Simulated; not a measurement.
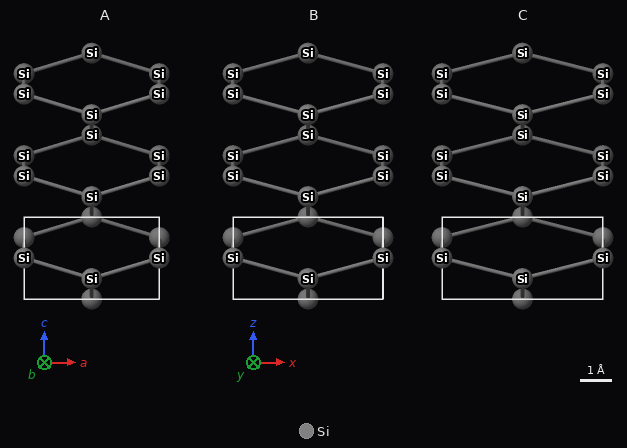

A scan of solid Si (I4_1/amd) along one coordinate. x, y and z are the Cartesian axes of the input. Style: ball-and-stick. Shown: the conventional cell (2 times the calculation's cell), repeated 1 × 1 × 3 with one cell outlined, along the b axis. Lengths and directions refer to the drawn axes.

Computed with DFT LDA, scalar-relativistic, plane waves, PAW. Settings: plane-wave cutoff 420 eV; k-point mesh 20 × 20 × 20; occupations gaussian; smearing width 0.15 eV; no spin polarisation. Energies (free energies at the smearing named) are counted from the cell as listed in its source, which wasn't relaxed.

> What is being scanned?

The cell is strained along x alone, with the atoms kept at their fractional coordinates. In the frames the strain is −0.075 (A), 0.025 (B), 0.10 (C). Their energies are 85.4 meV/atom, 7.4 meV/atom, 89.7 meV/atom.

Cost: 8 of the runs behind this (LDA single point; inputs of 2 atoms) took 9.2 to 36 s of wall time each (median 10 s), on one thread of Intel Xeon at 2.5 GHz (Skylake/Cascade Lake), where recorded. Some hosts were shared with other jobs. The program was a development build.
